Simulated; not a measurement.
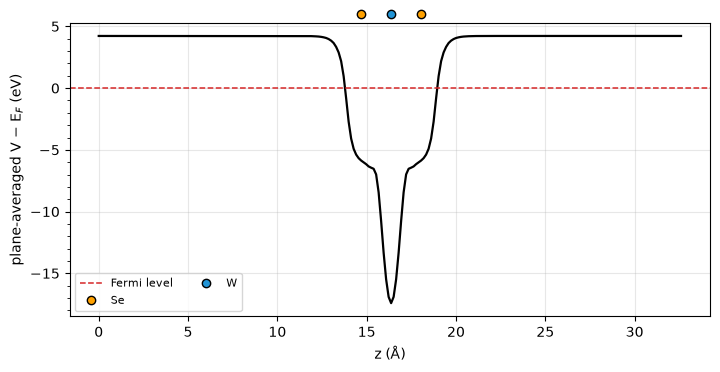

The picture shows: WSe2 (slab). Plane average of the electrostatic potential energy of an electron across the slab. Circles mark the heights of the atoms.

Changed on purpose from its base cell (strain along x -0.020, atoms relaxed).

The calculation used DFT PBE+D3(BJ), scalar-relativistic, plane waves, PAW.

In a PAW calculation such maps are meaningful between the atoms, not at the nuclei.

Input file:

```
crystal:
  lattice:
    - [3.2198104898, 0.0, 0.0]
    - [-1.6099052449, 2.845344571, 0.0]
    - [0.0, 0.0, 32.7374893303]
  atoms:
    - { symbol: Se, position: [0.3333333333, 0.6666666667, 0.4485393953] }
    - { symbol: W, position: [0.6666666667, 0.3333333333, 0.5] }
    - { symbol: Se, position: [0.3333333333, 0.6666666667, 0.5514606047] }
  periodic: [true, true, false]
basis:
  ecutwfc: 420
kpoints:
  mp_grid: { grid: [12, 12, 1] }
  band_path:
    path:
      - [0, 0, 0]
      - [0.5, 0, 0]
      - [0.3333333333333, 0.3333333333333, 0]
      - [0, 0, 0]
    npoints: 8
hamiltonian:
  xc: pbe
  dispersion: d3bj
scf:
  occupations: { method: gaussian, width: 0.02 }
output:
  forces: true
  stress: true
  eigenvalues: true
  write_density: true
  write_potential: true
  elf: true
  volumetric_format: npy
relax:
  adjacent_minimum: "off"
  f_tol: 0.01
  max_steps: 40
```

Run with:

```sh
dft run input.yaml --threads 2 --pin off --max-ram 5120MiB --backend cpu --events-out ev --progress --plain --runs-dir out
```

How far above the Fermi level of the calculation is the vacuum level?

4.2 eV. The slab has a gap, so where the Fermi level lies in it, or at its edge, is a convention, and this isn't a work function in the metallic sense.

What are the slab's thickness and the vacuum gap?

The outermost nuclei are 3.4 Å apart, in 3 atomic planes; the rest of the cell's height, 29.3 Å, is vacuum.

Timing: the PBE+D3(BJ) relaxation behind this (3 atoms in its input) took 1.7 min on 2 threads of AMD EPYC 7R43 (Zen 3), with a peak memory of 0.73 GiB. The host was shared, and the program was a development build.
